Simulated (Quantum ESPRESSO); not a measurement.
**Run report: Al$_{2}$Au, density-of-states run (part 2 of 4)**

Continued. System: Al$_{2}$Au (Fm-3m, 3 atoms in the cell). Method: Kohn-Sham DFT of a periodic cell, revPBE, SG15 PBE 1.2, no spin polarisation (Quantum ESPRESSO 7.5); cutoff 1020.43 eV, 8×8×8 k-mesh, methfessel-paxton of 0.2 eV. The structure derives from an entry of the Crystallography Open Database. The geometry was changed: volume scaled by 1.08.

Geometry of the input (Å; fractional positions):
```
-3.0780  0.0000  3.0780
0.0000  3.0780  3.0780
-3.0780  3.0780  0.0000
Au 0.0000  0.0000  0.0000
Al 0.7500  0.7500  0.7500
Al 0.2500  0.2500  0.2500
```

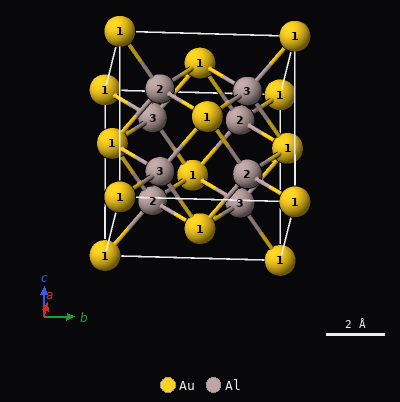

The structure as given in the input (ball-and-stick view of the cell 4 times as large as that of the calculation, set on its symmetry axes, seen at an oblique angle; atoms are numbered from 1 in the order of the input). An atom can appear more than once, as a periodic image.

Output, continued
```
 cart.    s(33) = (  0.0000000  0.0000000 -1.0000000 )
                  (  0.0000000  1.0000000  0.0000000 )
                  ( -1.0000000  0.0000000  0.0000000 )

      isym = 34     inv. 180 deg rotation - cart. axis [-1,0,1]

 cryst.   s(34) = (    -1          0          0      )
                  (    -1          1          0      )
                  (    -1          0          1      )

 cart.    s(34) = (  0.0000000  0.0000000  1.0000000 )
                  (  0.0000000  1.0000000  0.0000000 )
                  (  1.0000000  0.0000000  0.0000000 )

      isym = 35     inv.  90 deg rotation - cart. axis [0,1,0]

 cryst.   s(35) = (     0         -1          1      )
                  (     1         -1          0      )
                  (     0         -1          0      )

 cart.    s(35) = (  0.0000000  0.0000000 -1.0000000 )
                  (  0.0000000 -1.0000000  0.0000000 )
                  (  1.0000000  0.0000000  0.0000000 )

      isym = 36     inv.  90 deg rotation - cart. axis [0,-1,0]

 cryst.   s(36) = (     0          1         -1      )
                  (     0          0         -1      )
                  (     1          0         -1      )

 cart.    s(36) = (  0.0000000  0.0000000  1.0000000 )
                  (  0.0000000 -1.0000000  0.0000000 )
                  ( -1.0000000  0.0000000  0.0000000 )

      isym = 37     inv. 180 deg rotation - cart. axis [0,1,1]

 cryst.   s(37) = (     1         -1          0      )
                  (     0         -1          0      )
                  (     0         -1          1      )

 cart.    s(37) = (  1.0000000  0.0000000  0.0000000 )
                  (  0.0000000  0.0000000 -1.0000000 )
                  (  0.0000000 -1.0000000  0.0000000 )

      isym = 38     inv. 180 deg rotation - cart. axis [0,1,-1]

 cryst.   s(38) = (     0          0          1      )
                  (     0          1          0      )
                  (     1          0          0      )

 cart.    s(38) = (  1.0000000  0.0000000  0.0000000 )
                  (  0.0000000  0.0000000  1.0000000 )
                  (  0.0000000  1.0000000  0.0000000 )

      isym = 39     inv.  90 deg rotation - cart. axis [-1,0,0]

 cryst.   s(39) = (     0          0         -1      )
                  (     1          0         -1      )
                  (     0          1         -1      )

 cart.    s(39) = ( -1.0000000  0.0000000  0.0000000 )
                  (  0.0000000  0.0000000 -1.0000000 )
                  (  0.0000000  1.0000000  0.0000000 )

      isym = 40     inv.  90 deg rotation - cart. axis [1,0,0]

 cryst.   s(40) = (    -1          1          0      )
                  (    -1          0          1      )
                  (    -1          0          0      )

 cart.    s(40) = ( -1.0000000  0.0000000  0.0000000 )
                  (  0.0000000  0.0000000  1.0000000 )
                  (  0.0000000 -1.0000000  0.0000000 )

      isym = 41     inv. 120 deg rotation - cart. axis [-1,-1,-1]

 cryst.   s(41) = (     1          0         -1      )
                  (     1         -1          0      )
                  (     1          0          0      )

 cart.    s(41) = (  0.0000000 -1.0000000  0.0000000 )
                  (  0.0000000  0.0000000 -1.0000000 )
                  ( -1.0000000  0.0000000  0.0000000 )

      isym = 42     inv. 120 deg rotation - cart. axis [-1,1,1]

 cryst.   s(42) = (     0         -1          0      )
                  (     0          0         -1      )
                  (    -1          0          0      )

 cart.    s(42) = (  0.0000000  1.0000000  0.0000000 )
                  (  0.0000000  0.0000000 -1.0000000 )
                  (  1.0000000  0.0000000  0.0000000 )

      isym = 43     inv. 120 deg rotation - cart. axis [1,1,-1]

 cryst.   s(43) = (    -1          0          1      )
                  (     0          0          1      )
                  (     0         -1          1      )

 cart.    s(43) = (  0.0000000 -1.0000000  0.0000000 )
                  (  0.0000000  0.0000000  1.0000000 )
                  (  1.0000000  0.0000000  0.0000000 )

      isym = 44     inv. 120 deg rotation - cart. axis [1,-1,1]

 cryst.   s(44) = (     0          1          0      )
                  (    -1          1          0      )
                  (     0          1         -1      )

 cart.    s(44) = (  0.0000000  1.0000000  0.0000000 )
                  (  0.0000000  0.0000000  1.0000000 )
                  ( -1.0000000  0.0000000  0.0000000 )

      isym = 45     inv. 120 deg rotation - cart. axis [1,1,1]

 cryst.   s(45) = (     0          0          1      )
                  (     0         -1          1      )
                  (    -1          0          1      )

 cart.    s(45) = (  0.0000000  0.0000000 -1.0000000 )
                  ( -1.0000000  0.0000000  0.0000000 )
                  (  0.0000000 -1.0000000  0.0000000 )

      isym = 46     inv. 120 deg rotation - cart. axis [-1,1,-1]

 cryst.   s(46) = (     1         -1          0      )
                  (     1          0          0      )
                  (     1          0         -1      )

 cart.    s(46) = (  0.0000000  0.0000000 -1.0000000 )
                  (  1.0000000  0.0000000  0.0000000 )
                  (  0.0000000  1.0000000  0.0000000 )

      isym = 47     inv. 120 deg rotation - cart. axis [1,-1,-1]

 cryst.   s(47) = (     0          0         -1      )
                  (    -1          0          0      )
                  (     0         -1          0      )

 cart.    s(47) = (  0.0000000  0.0000000  1.0000000 )
                  (  1.0000000  0.0000000  0.0000000 )
                  (  0.0000000 -1.0000000  0.0000000 )

      isym = 48     inv. 120 deg rotation - cart. axis [-1,-1,1]

 cryst.   s(48) = (    -1          1          0      )
                  (     0          1         -1      )
                  (     0          1          0      )

 cart.    s(48) = (  0.0000000  0.0000000  1.0000000 )
                  ( -1.0000000  0.0000000  0.0000000 )
                  (  0.0000000  1.0000000  0.0000000 )

     point group O_h (m-3m)
     there are 10 classes
     the character table:

       E     8C3   3C2   6C4   6C2'  i     8S6   3s_h  6S4   6s_d
A_1g   1.00  1.00  1.00  1.00  1.00  1.00  1.00  1.00  1.00  1.00
A_2g   1.00  1.00  1.00 -1.00 -1.00  1.00  1.00  1.00 -1.00 -1.00
E_g    2.00 -1.00  2.00  0.00  0.00  2.00 -1.00  2.00  0.00  0.00
T_1g   3.00  0.00 -1.00  1.00 -1.00  3.00  0.00 -1.00  1.00 -1.00
T_2g   3.00  0.00 -1.00 -1.00  1.00  3.00  0.00 -1.00 -1.00  1.00
A_1u   1.00  1.00  1.00  1.00  1.00 -1.00 -1.00 -1.00 -1.00 -1.00
A_2u   1.00  1.00  1.00 -1.00 -1.00 -1.00 -1.00 -1.00  1.00  1.00
E_u    2.00 -1.00  2.00  0.00  0.00 -2.00  1.00 -2.00  0.00  0.00
T_1u   3.00  0.00 -1.00  1.00 -1.00 -3.00  0.00  1.00 -1.00  1.00
T_2u   3.00  0.00 -1.00 -1.00  1.00 -3.00  0.00  1.00  1.00 -1.00

     the symmetry operations in each class and the name of the first element:

     E        1
          identity
     8C3     17   19   20   18   24   21   22   23
          120 deg rotation - cart. axis [-1,-1,-1]
     3C2      2    4    3
          180 deg rotation - cart. axis [0,0,1]
     6C4      7    8   15   16   12   11
           90 deg rotation - cart. axis [0,0,-1]
     6C2'     5    6   14   13   10    9
          180 deg rotation - cart. axis [1,1,0]
     i       25
          inversion
     8S6     41   43   44   42   48   45   46   47
          inv. 120 deg rotation - cart. axis [-1,-1,-1]
     3s_h    26   28   27
          inv. 180 deg rotation - cart. axis [0,0,1]
     6S4     31   32   39   40   36   35
          inv.  90 deg rotation - cart. axis [0,0,-1]
     6s_d    29   30   38   37   34   33
          inv. 180 deg rotation - cart. axis [1,1,0]

   Cartesian axes

     site n.     atom                  positions (alat units)
         1        Au     tau(   1) = (   0.0000000   0.0000000   0.0000000  )
         2        Al     tau(   2) = (  -0.7500000   0.7500000   0.7500000  )
         3        Al     tau(   3) = (  -0.2500000   0.2500000   0.2500000  )

   Crystallographic axes

     site n.     atom                  positions (cryst. coord.)
         1        Au     tau(   1) = (  0.0000000  0.0000000  0.0000000  )
         2        Al     tau(   2) = (  0.7500000  0.7500000  0.7500000  )
         3        Al     tau(   3) = (  0.2500000  0.2500000  0.2500000  )

     number of k points=    29  Methfessel-Paxton smearing, width (Ry)=  0.0147
                       cart. coord. in units 2pi/alat
        k(    1) = (   0.0000000   0.0000000   0.0000000), wk =   0.0039062
        k(    2) = (  -0.1250000   0.1250000  -0.1250000), wk =   0.0312500
        k(    3) = (  -0.2500000   0.2500000  -0.2500000), wk =   0.0312500
        k(    4) = (  -0.3750000   0.3750000  -0.3750000), wk =   0.0312500
        k(    5) = (   0.5000000  -0.5000000   0.5000000), wk =   0.0156250
        k(    6) = (   0.0000000   0.2500000   0.0000000), wk =   0.0234375
        k(    7) = (  -0.1250000   0.3750000  -0.1250000), wk =   0.0937500
        k(    8) = (  -0.2500000   0.5000000  -0.2500000), wk =   0.0937500
        k(    9) = (   0.6250000  -0.3750000   0.6250000), wk =   0.0937500
        k(   10) = (   0.5000000  -0.2500000   0.5000000), wk =   0.0937500
        k(   11) = (   0.3750000  -0.1250000   0.3750000), wk =   0.0937500
        k(   12) = (   0.2500000   0.0000000   0.2500000), wk =   0.0468750
        k(   13) = (   0.0000000   0.5000000   0.0000000), wk =   0.0234375
        k(   14) = (  -0.1250000   0.6250000  -0.1250000), wk =   0.0937500
        k(   15) = (   0.7500000  -0.2500000   0.7500000), wk =   0.0937500
        k(   16) = (   0.6250000  -0.1250000   0.6250000), wk =   0.0937500
        k(   17) = (   0.5000000   0.0000000   0.5000000), wk =   0.0468750
        k(   18) = (   0.0000000   0.7500000   0.0000000), wk =   0.0234375
        k(   19) = (   0.8750000  -0.1250000   0.8750000), wk =   0.0937500
        k(   20) = (   0.7500000   0.0000000   0.7500000), wk =   0.0468750
        k(   21) = (   0.0000000  -1.0000000   0.0000000), wk =   0.0117188
        k(   22) = (  -0.2500000   0.5000000   0.0000000), wk =   0.0937500
        k(   23) = (   0.6250000  -0.3750000   0.8750000), wk =   0.1875000
        k(   24) = (   0.5000000  -0.2500000   0.7500000), wk =   0.0937500
        k(   25) = (   0.7500000  -0.2500000   1.0000000), wk =   0.0937500
        k(   26) = (   0.6250000  -0.1250000   0.8750000), wk =   0.1875000
        k(   27) = (   0.5000000   0.0000000   0.7500000), wk =   0.0937500
        k(   28) = (  -0.2500000  -1.0000000   0.0000000), wk =   0.0468750
        k(   29) = (  -0.5000000  -1.0000000   0.0000000), wk =   0.0234375

                       cryst. coord.
        k(    1) = (   0.0000000   0.0000000   0.0000000), wk =   0.0039062
        k(    2) = (   0.0000000   0.0000000   0.1250000), wk =   0.0312500
        k(    3) = (   0.0000000   0.0000000   0.2500000), wk =   0.0312500
        k(    4) = (   0.0000000   0.0000000   0.3750000), wk =   0.0312500
        k(    5) = (   0.0000000   0.0000000  -0.5000000), wk =   0.0156250
        k(    6) = (   0.0000000   0.1250000   0.1250000), wk =   0.0234375
        k(    7) = (   0.0000000   0.1250000   0.2500000), wk =   0.0937500
        k(    8) = (   0.0000000   0.1250000   0.3750000), wk =   0.0937500
        k(    9) = (   0.0000000   0.1250000  -0.5000000), wk =   0.0937500
        k(   10) = (   0.0000000   0.1250000  -0.3750000), wk =   0.0937500
        k(   11) = (   0.0000000   0.1250000  -0.2500000), wk =   0.0937500
        k(   12) = (   0.0000000   0.1250000  -0.1250000), wk =   0.0468750
        k(   13) = (   0.0000000   0.2500000   0.2500000), wk =   0.0234375
        k(   14) = (   0.0000000   0.2500000   0.3750000), wk =   0.0937500
        k(   15) = (   0.0000000   0.2500000  -0.5000000), wk =   0.0937500
        k(   16) = (   0.0000000   0.2500000  -0.3750000), wk =   0.0937500
        k(   17) = (   0.0000000   0.2500000  -0.2500000), wk =   0.0468750
        k(   18) = (   0.0000000   0.3750000   0.3750000), wk =   0.0234375
        k(   19) = (   0.0000000   0.3750000  -0.5000000), wk =   0.0937500
        k(   20) = (   0.0000000   0.3750000  -0.3750000), wk =   0.0468750
        k(   21) = (   0.0000000  -0.5000000  -0.5000000), wk =   0.0117188
        k(   22) = (   0.1250000   0.2500000   0.3750000), wk =   0.0937500
        k(   23) = (   0.1250000   0.2500000  -0.5000000), wk =   0.1875000
        k(   24) = (   0.1250000   0.2500000  -0.3750000), wk =   0.0937500
        k(   25) = (   0.1250000   0.3750000  -0.5000000), wk =   0.0937500
        k(   26) = (   0.1250000   0.3750000  -0.3750000), wk =   0.1875000
        k(   27) = (   0.1250000   0.3750000  -0.2500000), wk =   0.0937500
        k(   28) = (   0.1250000  -0.5000000  -0.3750000), wk =   0.0468750
        k(   29) = (   0.2500000  -0.5000000  -0.2500000), wk =   0.0234375

     Dense  grid:    34621 G-vectors     FFT dimensions: (  45,  45,  45)

     Initial potential from superposition of free atoms

     starting charge      40.8145, renormalised to      41.0000
     Starting wfcs are random

     Self-consistent Calculation

     iteration #  1     ecut=    75.00 Ry     beta= 0.50
     Davidson diagonalization with overlap

---- Real-time Memory Report at c_bands before calling an iterative solver
           100 MiB given to the printing process from OS
            77 MiB allocation reported by mallinfo(arena+hblkhd)
------------------
     ethr =  1.00E-02,  avg # of iterations =  8.6

     Threshold (ethr) on eigenvalues was too large:
     Diagonalizing with lowered threshold

     Davidson diagonalization with overlap

---- Real-time Memory Report at c_bands before calling an iterative solver
           107 MiB given to the printing process from OS
            82 MiB allocation reported by mallinfo(arena+hblkhd)
------------------
     ethr =  1.98E-04,  avg # of iterations =  2.5

     total energy              =    -551.79909317 Ry
     estimated scf accuracy    <       0.06976781 Ry

     iteration #  2     ecut=    75.00 Ry     beta= 0.50
     Davidson diagonalization with overlap

---- Real-time Memory Report at c_bands before calling an iterative solver
           111 MiB given to the printing process from OS
            91 MiB allocation reported by mallinfo(arena+hblkhd)
------------------
     ethr =  1.70E-04,  avg # of iterations =  2.2

     total energy              =    -551.80570847 Ry
     estimated scf accuracy    <       0.01677144 Ry

     iteration #  3     ecut=    75.00 Ry     beta= 0.50
     Davidson diagonalization with overlap

---- Real-time Memory Report at c_bands before calling an iterative solver
           111 MiB given to the printing process from OS
            92 MiB allocation reported by mallinfo(arena+hblkhd)
------------------
     ethr =  4.09E-05,  avg # of iterations =  2.9

     total energy              =    -551.80900407 Ry
     estimated scf accuracy    <       0.00430853 Ry

     iteration #  4     ecut=    75.00 Ry     beta= 0.50
     Davidson diagonalization with overlap

---- Real-time Memory Report at c_bands before calling an iterative solver
           112 MiB given to the printing process from OS
            93 MiB allocation reported by mallinfo(arena+hblkhd)
------------------
     ethr =  1.05E-05,  avg # of iterations =  2.6

     total energy              =    -551.80951004 Ry
     estimated scf accuracy    <       0.00013522 Ry

     iteration #  5     ecut=    75.00 Ry     beta= 0.50
     Davidson diagonalization with overlap

---- Real-time Memory Report at c_bands before calling an iterative solver
           113 MiB given to the printing process from OS
            94 MiB allocation reported by mallinfo(arena+hblkhd)
------------------
     ethr =  3.30E-07,  avg # of iterations =  3.3

     total energy              =    -551.80951714 Ry
     estimated scf accuracy    <       0.00000314 Ry

     iteration #  6     ecut=    75.00 Ry     beta= 0.50
     Davidson diagonalization with overlap

---- Real-time Memory Report at c_bands before calling an iterative solver
           114 MiB given to the printing process from OS
            95 MiB allocation reported by mallinfo(arena+hblkhd)
------------------
     ethr =  7.67E-09,  avg # of iterations =  2.0

     total energy              =    -551.80951785 Ry
     estimated scf accuracy    <       0.00000011 Ry

     iteration #  7     ecut=    75.00 Ry     beta= 0.50
     Davidson diagonalization with overlap

---- Real-time Memory Report at c_bands before calling an iterative solver
           114 MiB given to the printing process from OS
            97 MiB allocation reported by mallinfo(arena+hblkhd)
------------------
     ethr =  2.62E-10,  avg # of iterations =  2.0

     total energy              =    -551.80951789 Ry
     estimated scf accuracy    <          8.1E-09 Ry

     iteration #  8     ecut=    75.00 Ry     beta= 0.50
     Davidson diagonalization with overlap
```

The Quantum ESPRESSO run behind this (3 atoms in its input) took 2.3 min (wall time) on one thread of AMD EPYC 7B13 (Zen 3). The host was shared with other jobs, which can slow a run.
